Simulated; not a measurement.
Given this structure:

```cif
data_structure
_symmetry_space_group_name_H-M 'P 1'
_symmetry_Int_Tables_number 1
_cell_length_a 3.2496
_cell_length_b 5.6281
_cell_length_c 5.2041
_cell_angle_alpha 90.000
_cell_angle_beta 91.289
_cell_angle_gamma 90.000
_cell_volume 95.16
loop_
_atom_site_label
_atom_site_type_symbol
_atom_site_fract_x
_atom_site_fract_y
_atom_site_fract_z
_atom_site_occupancy
Zn1 Zn 0.50000 0.16667 0.00000 1
Zn2 Zn 0.50000 0.83333 0.50000 1
O1 O 0.50000 0.16667 0.38210 1
O2 O 0.50000 0.83333 0.88210 1
Zn3 Zn 0.00000 0.66667 0.00000 1
Zn4 Zn 0.00000 0.33333 0.50000 1
O3 O 0.00000 0.66667 0.38210 1
O4 O 0.00000 0.33333 0.88210 1
```

> Before looking at a picture, describe the arrangement of atoms.

The solid is ZnO. It belongs to space group Cc (No. 9) and has a base-centred monoclinic lattice. It has 8 atoms to the cell (4 Zn, 4 O). Around each Zn lie four O in a tetrahedral arrangement at 1.96 to 1.99 Å. Each O has four Zn in a tetrahedral arrangement at 1.96 to 1.99 Å. The bonds build a three-dimensional framework.

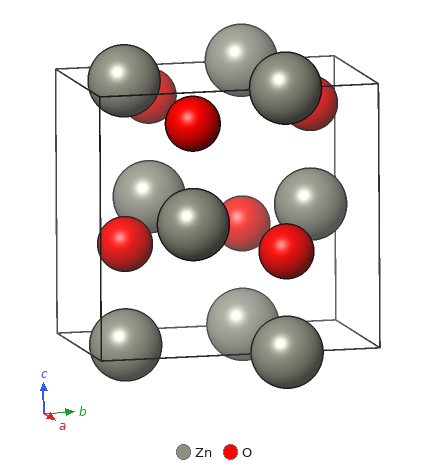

This spheres-only model is shown slightly off an axis. The conventional unit cell is outlined; an atom on or near a face, edge or corner is repeated at each equivalent position.

Its origin is a measured structure from the Crystallography Open Database. The cell was then strained or its atoms displaced on purpose. It was run through an electronic-structure code as a DFT input.

At this level of theory the cell isn't at rest (compressed, at 5 GPa), so its distances can differ from those at equilibrium, the more so the softer the solid.

Cost: the PBE single point behind this (4 atoms in its input) took 28 s of wall time on one thread of AMD EPYC 7R43 (Zen 3), with a peak memory of 0.56 GiB. The command was `dft run input.yaml --threads 1 --pin off --max-ram 2560MiB --backend cpu --events-out ev --progress --plain --runs-dir out`. The host was shared with other jobs. The program was a development build.
